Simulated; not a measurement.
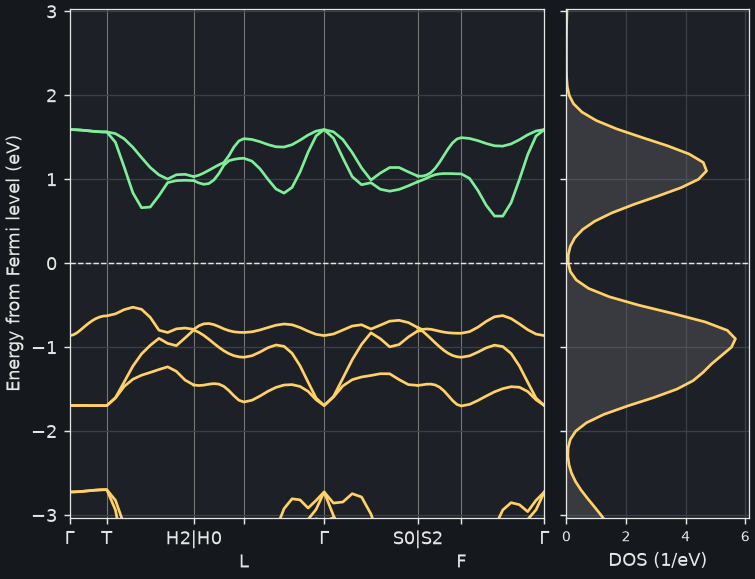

Band structure and density of states. Energies are counted from the Fermi level. The DOS curve is built from the levels of the k mesh with Gaussians 0.55 eV wide, which also blur the band edges; ripples of that width can come from the mesh.

System: NaCoO2, space group R3m, 4 atoms in the primitive cell, relaxed with r2SCAN.

Space group R3m:H (No. 160). a = 2.865 Å, b = 2.865 Å, c = 15.867 Å, α = 90.00°, β = 90.00°, γ = 120.00°
```
atom  site  symmetry       x       y       z
  Na    3a        3m  0.6667  0.3333  0.1641
  Co    3a        3m  0.0000  0.0000  0.0007
   O    3a        3m  0.3333  0.6667  0.2711
   O    3a        3m  0.3333  0.6667  0.0632
```

PBE, built-in PAW set, no spin polarisation, no spin-orbit coupling, 10×10×10 k mesh, 420 eV cutoff.

What does the band structure say about the gap?

Answer. The bands leave a gap. The gap along this path is 1.08 eV and indirect, from the valence-band top between T and H2 to the conduction-band bottom between F and Γ; the smallest direct gap is 1.19 eV, between F and Γ.

How much do the top valence band and the lowest conduction band disperse along the path?

Answer. The top valence band spans 0.3 eV and the lowest conduction band 1.0 eV; the flat valence band points to heavy, poorly mobile holes.

What are the direct gaps at T, L and Γ?

Answer. The direct gaps are 2.19 eV at T, 2.08 eV at L and 2.45 eV at Γ.

Where is the tallest peak of the filled states in the window?

Answer. Within the window shown, the tallest peak of the filled states lies 0.4 eV under the valence-band top, at about 5.7 states per eV and cell.

LDA, GGA and most meta-GGA functionals understate gaps. The cell is at 6 GPa in this functional. The usual form of NaCoO2 is layered (α-NaFeO2-type). In reduced coordinates of the cell that was run, L is (0.5, 0, 0) and F is (0.5, 0.5, 0).

Timing: the PBE band structure behind this (4 atoms in its input) took 2.2 s (wall time) on 2 threads of AMD EPYC 9R45 (Zen 5). Launch command: `dft run input.yaml --threads 2 --pin off --max-ram 2211MiB --backend cpu --events-out ev --progress --plain --runs-dir out`. The host was shared, and the program was a development build.
